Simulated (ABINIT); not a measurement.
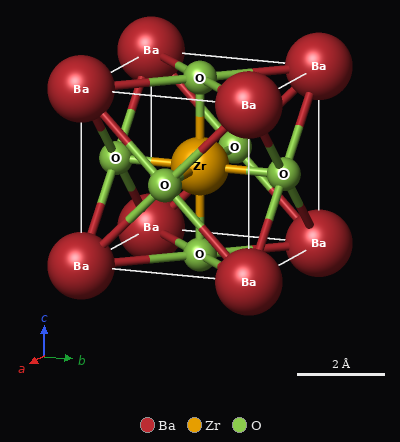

Figure 1. The structure as given in the input (ball-and-stick view of the cell of the calculation, seen slightly off an axis).

**Oneshot calculation, with input and output: BaZrO₃ (part 1 of 3)**

The run: oneshot calculation of BaZrO₃ (Pm-3m, 5 atoms in the cell). Method and program: Kohn-Sham DFT of a periodic cell, PBE, PseudoDojo NC SR PBE v0.4.1 standard, no spin polarisation (ABINIT 10.8.3).

The structure derives from an entry of the Crystallography Open Database.

**Log**
```
.Version 10.8.3 of ABINIT
 DATASET    1 : space group Pm -3 m (#221); Bravais cP (primitive cubic)
================================================================================
 Values of the parameters that define the memory need for DATASET  1.
     intxc =       0    ionmov =       0      iscf =       7    lmnmax =       6
     lnmax =       6     mgfft =      45  mpssoang =       3    mqgrid =    3001
     natom =       5  nloc_mem =       1    nspden =       1   nspinor =       1
    nsppol =       1      nsym =      48    n1xccc =    2501    ntypat =       3
    occopt =       1   xclevel =       2
       mpw =        4945          nfft =       91125          nkpt =          10
================================================================================
================================================================================

 DATASET    2 : space group Pm -3 m (#221); Bravais cP (primitive cubic)
================================================================================
 Values of the parameters that define the memory need for DATASET  2.
     intxc =       0    ionmov =       0      iscf =      -2    lmnmax =       6
     lnmax =       6     mgfft =      45  mpssoang =       3    mqgrid =    3001
     natom =       5  nloc_mem =       1    nspden =       1   nspinor =       1
    nsppol =       1      nsym =      48    n1xccc =    2501    ntypat =       3
    occopt =       1   xclevel =       2
       mpw =        4945          nfft =       91125          nkpt =          10
================================================================================
================================================================================

 DATASET    3 : space group Pm -3 m (#221); Bravais cP (primitive cubic)
================================================================================
 Values of the parameters that define the memory need for DATASET  3.
     intxc =       0    ionmov =       0      iscf =       7    lmnmax =       6
     lnmax =       6     mgfft =      45  mpssoang =       3    mqgrid =    3001
     natom =       5  nloc_mem =       1    nspden =       1   nspinor =       1
    nsppol =       1      nsym =      48    n1xccc =    2501    ntypat =       3
    occopt =       1   xclevel =       0
       mpw =        4945          nfft =       91125          nkpt =          10
================================================================================
================================================================================

--------------------------------------------------------------------------------
------------- Echo of variables that govern the present computation ------------
--------------------------------------------------------------------------------
 -outvars: echo values of preprocessed input variables --------
            acell      7.9204847006E+00  7.9204847006E+00  7.9204847006E+00 Bohr
              amu      1.37327000E+02  9.12240000E+01  1.59994000E+01
           diemac      6.00000000E+00
             ecut      3.50000000E+01 Hartree
         ecutsigx1     0.00000000E+00 Hartree
         ecutsigx2     0.00000000E+00 Hartree
         ecutsigx3     3.50000000E+01 Hartree
          ecutwfn1     0.00000000E+00 Hartree
          ecutwfn2     0.00000000E+00 Hartree
          ecutwfn3     3.50000000E+01 Hartree
            fftgw1         21
            fftgw2         21
            fftgw3          1
           getden1          0
           getden2          1
           getden3          1
           getwfk1          0
           getwfk2          0
           getwfk3          2
        gwcalctyp1          0
        gwcalctyp2          0
        gwcalctyp3          5
       gw_qprange1          0
       gw_qprange2          0
       gw_qprange3          2
             iscf1          7
             iscf2         -2
             iscf3          7
              ixc          11
        ixc_sigma1          1
        ixc_sigma2          1
        ixc_sigma3         40
           jdtset        1    2    3
                       outvar_i_n : Printing only first  50 k-points.
         kptrlatt        4    0    0      0    4    0      0    0    4
          kptrlen      3.16819388E+01
            natom           5
            nband1         20
            nband2         32
            nband3         28
          nbandhf          20
           nbdbuf1          0
           nbdbuf2          4
           nbdbuf3          0
           ndtset           3
            ngfft          45      45      45
             nkpt          10
           nkpthf          64
          npwsigx1          0
          npwsigx2          0
          npwsigx3       4945
            nstep1         80
            nstep2        120
            nstep3         80
             nsym          48
           ntypat           3
        optdriver1          0
        optdriver2          0
        optdriver3          4
           prtden1          1
           prtden2          0
           prtden3          1
        prtebands           0
           prteig           0
            prtwf1          0
            prtwf2          1
            prtwf3          1
          spgroup         221
           tolvrs1     1.00000000E-12
           tolvrs2     0.00000000E+00
           tolvrs3     0.00000000E+00
           tolwfr1     0.00000000E+00
           tolwfr2     1.00000000E-12
           tolwfr3     0.00000000E+00
            typat      1  2  3  3  3
          usefock1          0
          usefock2          0
          usefock3          1
           xangst      0.0000000000E+00  0.0000000000E+00  0.0000000000E+00
                       2.0956700000E+00  2.0956700000E+00  2.0956700000E+00
                       2.0956700000E+00  2.0956700000E+00  0.0000000000E+00
                       2.0956700000E+00  0.0000000000E+00  2.0956700000E+00
                       0.0000000000E+00  2.0956700000E+00  2.0956700000E+00
            xcart      0.0000000000E+00  0.0000000000E+00  0.0000000000E+00
                       3.9602423503E+00  3.9602423503E+00  3.9602423503E+00
                       3.9602423503E+00  3.9602423503E+00  0.0000000000E+00
                       3.9602423503E+00  0.0000000000E+00  3.9602423503E+00
                       0.0000000000E+00  3.9602423503E+00  3.9602423503E+00
             xred      0.0000000000E+00  0.0000000000E+00  0.0000000000E+00
                       5.0000000000E-01  5.0000000000E-01  5.0000000000E-01
                       5.0000000000E-01  5.0000000000E-01  0.0000000000E+00
                       5.0000000000E-01  0.0000000000E+00  5.0000000000E-01
                       0.0000000000E+00  5.0000000000E-01  5.0000000000E-01
            znucl       56.00000   40.00000    8.00000

================================================================================

 chkinp: Checking input parameters for consistency, jdtset=   1.

 chkinp: Checking input parameters for consistency, jdtset=   2.

 chkinp: Checking input parameters for consistency, jdtset=   3.

================================================================================
== DATASET  1 ==================================================================

--- !DatasetInfo
iteration_state: {dtset: 1, }
dimensions: {natom: 5, nkpt: 10, mband: 20, nsppol: 1, nspinor: 1, nspden: 1, mpw: 4945, }
cutoff_energies: {ecut:  35.0, pawecutdg:  -1.0, }
electrons: {nelect:   4.00000000E+01, charge:   0.00000000E+00, occopt:   1.00000000E+00, tsmear:   1.00000000E-02, }
meta: {optdriver: 0, ionmov: 0, optcell: 0, iscf: 7, paral_kgb: 0, }
...

 Exchange-correlation functional for the present dataset will be:
  GGA: Perdew-Burke-Ernzerhof functional - ixc=11
  J.P.Perdew, K.Burke, M.Ernzerhof, PRL 77, 3865 (1996)

 Real(R)+Recip(G) space primitive vectors, cartesian coordinates (Bohr,Bohr^-1):
 R(1)=  7.9204847  0.0000000  0.0000000  G(1)=  0.1262549  0.0000000  0.0000000
 R(2)=  0.0000000  7.9204847  0.0000000  G(2)=  0.0000000  0.1262549  0.0000000
 R(3)=  0.0000000  0.0000000  7.9204847  G(3)=  0.0000000  0.0000000  0.1262549
 Unit cell volume ucvol=  4.9688430E+02 bohr^3
 Angles (23,13,12)=  9.00000000E+01  9.00000000E+01  9.00000000E+01 degrees

 getcut: wavevector=  0.0000  0.0000  0.0000  ngfft=  45  45  45
         ecut(hartree)=     35.000   => boxcut(ratio)=   2.08594

--- Pseudopotential description ------------------------------------------------
- pspini: atom type   1  psp file is ./Ba.upf
  56.00000  10.00000  171031                  znucl, zion, pspdat
12 -101130 2 -1 1958                          pspcod,pspxc,lmax,lloc,mmax
     nproj     2     2     2

- pspini: atom type   2  psp file is ./Zr.upf
  40.00000  12.00000  171031                  znucl, zion, pspdat
12 -101130 2 -1 1622                          pspcod,pspxc,lmax,lloc,mmax
     nproj     2     2     2

- pspini: atom type   3  psp file is ./O.upf
   8.00000   6.00000  171031                  znucl, zion, pspdat
12 -101130 2 -1 936                           pspcod,pspxc,lmax,lloc,mmax
     nproj     2     2     1

   2.56546439E+03                                ecore*ucvol(ha*bohr**3)
--------------------------------------------------------------------------------

================================================================================

--- !BeginCycle
iteration_state: {dtset: 1, }
solver: {iscf: 7, nstep: 80, nline: 4, wfoptalg: 0, }
tolerances: {tolvrs: 1.00E-12, }
...

     iter   Etot(hartree)      deltaE(h)  residm     vres2
 ETOT  1  -128.18747096439    -1.282E+02 2.157E-01 6.366E+02
 ETOT  2  -128.49640019525    -3.089E-01 5.243E-03 4.677E+02
 ETOT  3  -128.64764555036    -1.512E-01 2.481E-03 1.149E+02
 ETOT  4  -128.68218394814    -3.454E-02 2.999E-04 3.823E+00
 ETOT  5  -128.68297441997    -7.905E-04 1.420E-05 1.090E+00
 ETOT  6  -128.68328608914    -3.117E-04 2.040E-06 1.191E-02
 ETOT  7  -128.68329024051    -4.151E-06 2.248E-07 1.375E-03
 ETOT  8  -128.68329041063    -1.701E-07 1.331E-08 2.612E-04
 ETOT  9  -128.68329051012    -9.948E-08 1.904E-09 5.719E-07
 ETOT 10  -128.68329051078    -6.645E-10 3.260E-10 7.697E-08
 ETOT 11  -128.68329051081    -2.660E-11 2.581E-11 5.579E-08
 ETOT 12  -128.68329051083    -2.029E-11 2.393E-12 1.724E-09
 ETOT 13  -128.68329051083    -5.684E-14 3.997E-13 3.318E-11
 ETOT 14  -128.68329051083     6.821E-13 4.511E-14 6.037E-12
 ETOT 15  -128.68329051082     1.990E-12 5.143E-15 1.199E-12
 ETOT 16  -128.68329051083    -2.359E-12 5.578E-16 1.617E-14

 At SCF step   16       vres2   =  1.62E-14 < tolvrs=  1.00E-12 =>converged.

 Cartesian components of stress tensor (hartree/bohr^3)
  sigma(1 1)= -1.07967816E-04  sigma(3 2)=  0.00000000E+00
  sigma(2 2)= -1.07967816E-04  sigma(3 1)=  0.00000000E+00
  sigma(3 3)= -1.07967816E-04  sigma(2 1)=  0.00000000E+00

--- !ResultsGS
iteration_state: {dtset: 1, }
comment   : Summary of ground state results
lattice_vectors:
- [  7.9204847,   0.0000000,   0.0000000, ]
- [  0.0000000,   7.9204847,   0.0000000, ]
- [  0.0000000,   0.0000000,   7.9204847, ]
lattice_lengths: [   7.92048,    7.92048,    7.92048, ]
lattice_angles: [ 90.000,  90.000,  90.000, ] # degrees, (23, 13, 12)
lattice_volume:   4.9688430E+02
convergence: {deltae: -2.359E-12, res2:  1.617E-14, residm:  5.578E-16, diffor: null, }
etotal    :  -1.28683291E+02
entropy   :   0.00000000E+00
fermie    :   2.36030230E-01
cartesian_stress_tensor: # hartree/bohr^3
- [ -1.07967816E-04,   0.00000000E+00,   0.00000000E+00, ]
- [  0.00000000E+00,  -1.07967816E-04,   0.00000000E+00, ]
- [  0.00000000E+00,   0.00000000E+00,  -1.07967816E-04, ]
pressure_GPa:   3.1765E+00
xred      :
- [  0.0000E+00,   0.0000E+00,   0.0000E+00, Ba]
- [  5.0000E-01,   5.0000E-01,   5.0000E-01, Zr]
- [  5.0000E-01,   5.0000E-01,   0.0000E+00,  O]
- [  5.0000E-01,   0.0000E+00,   5.0000E-01,  O]
- [  0.0000E+00,   5.0000E-01,   5.0000E-01,  O]
cartesian_forces: # hartree/bohr
- [ -0.00000000E+00,  -0.00000000E+00,  -0.00000000E+00, ]
- [ -0.00000000E+00,  -0.00000000E+00,  -0.00000000E+00, ]
- [ -0.00000000E+00,  -0.00000000E+00,  -0.00000000E+00, ]
- [ -0.00000000E+00,  -0.00000000E+00,  -0.00000000E+00, ]
- [ -0.00000000E+00,  -0.00000000E+00,  -0.00000000E+00, ]
force_length_stats: {min:   0.00000000E+00, max:   0.00000000E+00, mean:   0.00000000E+00, }
...

 Integrated electronic density in atomic spheres:
 ------------------------------------------------
 Atom  Sphere_radius  Integrated_density
    1        2.00000          5.27664837
    2        2.00000          8.30526399
    3        2.00000          6.24476892
    4        2.00000          6.24476892
    5        2.00000          6.24476892
================================================================================

 ----iterations are completed or convergence reached----

 Mean square residual over all n,k,spin=   78.509E-19; max=  55.778E-17
 reduced coordinates (array xred) for    5 atoms
       0.000000000000      0.000000000000      0.000000000000
       0.500000000000      0.500000000000      0.500000000000
       0.500000000000      0.500000000000      0.000000000000
       0.500000000000      0.000000000000      0.500000000000
       0.000000000000      0.500000000000      0.500000000000
 rms dE/dt=  0.0000E+00; max dE/dt=  0.0000E+00; dE/dt below (all hartree)
    1       0.000000000000      0.000000000000      0.000000000000
    2       0.000000000000      0.000000000000      0.000000000000
    3       0.000000000000      0.000000000000      0.000000000000
    4       0.000000000000      0.000000000000      0.000000000000
    5       0.000000000000      0.000000000000      0.000000000000

 cartesian coordinates (angstrom) at end:
    1      0.00000000000000     0.00000000000000     0.00000000000000
    2      2.09567000000000     2.09567000000000     2.09567000000000
    3      2.09567000000000     2.09567000000000     0.00000000000000
    4      2.09567000000000     0.00000000000000     2.09567000000000
    5      0.00000000000000     2.09567000000000     2.09567000000000

 cartesian forces (hartree/bohr) at end:
    1     -0.00000000000000    -0.00000000000000    -0.00000000000000
    2     -0.00000000000000    -0.00000000000000    -0.00000000000000
    3     -0.00000000000000    -0.00000000000000    -0.00000000000000
    4     -0.00000000000000    -0.00000000000000    -0.00000000000000
    5     -0.00000000000000    -0.00000000000000    -0.00000000000000
 frms,max,avg= 0.0000000E+00 0.0000000E+00   0.000E+00  0.000E+00  0.000E+00 h/b

 cartesian forces (eV/Angstrom) at end:
    1     -0.00000000000000    -0.00000000000000    -0.00000000000000
    2     -0.00000000000000    -0.00000000000000    -0.00000000000000
    3     -0.00000000000000    -0.00000000000000    -0.00000000000000
    4     -0.00000000000000    -0.00000000000000    -0.00000000000000
    5     -0.00000000000000    -0.00000000000000    -0.00000000000000
 frms,max,avg= 0.0000000E+00 0.0000000E+00   0.000E+00  0.000E+00  0.000E+00 e/A
 length scales=  7.920484700562  7.920484700562  7.920484700562 bohr
              =  4.191340000000  4.191340000000  4.191340000000 angstroms
 Fermi (or HOMO) energy (hartree) =   0.23603   Average Vxc (hartree)=  -0.40394
 Eigenvalues (hartree) for nkpt=  10  k points:
 kpt#   1, nband= 20, wtk=  0.01563, kpt=  0.0000  0.0000  0.0000 (reduced coord)
  -1.49175   -0.69310   -0.68932   -0.68932   -0.68932   -0.36309   -0.35276   -0.35276
  -0.14634   -0.14634   -0.14634    0.18306    0.18306    0.18306    0.19991    0.19991
   0.19991    0.22832    0.22832    0.22832
 prteigrs : prtvol=0 or 1, do not print more k-points.

--- !EnergyTerms
iteration_state     : {dtset: 1, }
comment             : Components of total free energy in Hartree
kinetic             :  5.41863231602904E+01
hartree             :  2.48106624689612E+01
xc                  : -2.94073147453202E+01
Ewald energy        : -9.89944784172203E+01
psp_core            :  5.16310209714224E+00
local_psp           : -8.55941107661785E+01
non_local_psp       :  1.15252569149906E+00
total_energy        : -1.28683290510826E+02
total_energy_eV     : -3.50165072149387E+03
band_energy         : -8.38837240786602E+00
...

 Cartesian components of stress tensor (hartree/bohr^3)
  sigma(1 1)= -1.07967816E-04  sigma(3 2)=  0.00000000E+00
  sigma(2 2)= -1.07967816E-04  sigma(3 1)=  0.00000000E+00
  sigma(3 3)= -1.07967816E-04  sigma(2 1)=  0.00000000E+00

-Cartesian components of stress tensor (GPa)         [Pressure=  3.1765E+00 GPa]
- sigma(1 1)= -3.17652283E+00  sigma(3 2)=  0.00000000E+00
- sigma(2 2)= -3.17652283E+00  sigma(3 1)=  0.00000000E+00
- sigma(3 3)= -3.17652283E+00  sigma(2 1)=  0.00000000E+00

================================================================================
== DATASET  2 ==================================================================

--- !DatasetInfo
iteration_state: {dtset: 2, }
dimensions: {natom: 5, nkpt: 10, mband: 32, nsppol: 1, nspinor: 1, nspden: 1, mpw: 4945, }
cutoff_energies: {ecut:  35.0, pawecutdg:  -1.0, }
electrons: {nelect:   4.00000000E+01, charge:   0.00000000E+00, occopt:   1.00000000E+00, tsmear:   1.00000000E-02, }
meta: {optdriver: 0, ionmov: 0, optcell: 0, iscf: -2, paral_kgb: 0, }
...

 mkfilename : getden/=0, take file _DEN from output of DATASET   1.

 Exchange-correlation functional for the present dataset will be:
  GGA: Perdew-Burke-Ernzerhof functional - ixc=11
  J.P.Perdew, K.Burke, M.Ernzerhof, PRL 77, 3865 (1996)

 Real(R)+Recip(G) space primitive vectors, cartesian coordinates (Bohr,Bohr^-1):
 R(1)=  7.9204847  0.0000000  0.0000000  G(1)=  0.1262549  0.0000000  0.0000000
 R(2)=  0.0000000  7.9204847  0.0000000  G(2)=  0.0000000  0.1262549  0.0000000
 R(3)=  0.0000000  0.0000000  7.9204847  G(3)=  0.0000000  0.0000000  0.1262549
 Unit cell volume ucvol=  4.9688430E+02 bohr^3
 Angles (23,13,12)=  9.00000000E+01  9.00000000E+01  9.00000000E+01 degrees

 getcut: wavevector=  0.0000  0.0000  0.0000  ngfft=  45  45  45
         ecut(hartree)=     35.000   => boxcut(ratio)=   2.08594
```

A run of the ABINIT calculation behind this (5 atoms in its input) needed 46 s of wall time on 4 MPI ranks of Arm Neoverse V1. The command was `mpirun --bind-to none -np 4 abinit run.abi > log 2>&1`. The host was shared with other jobs, which can slow a run.
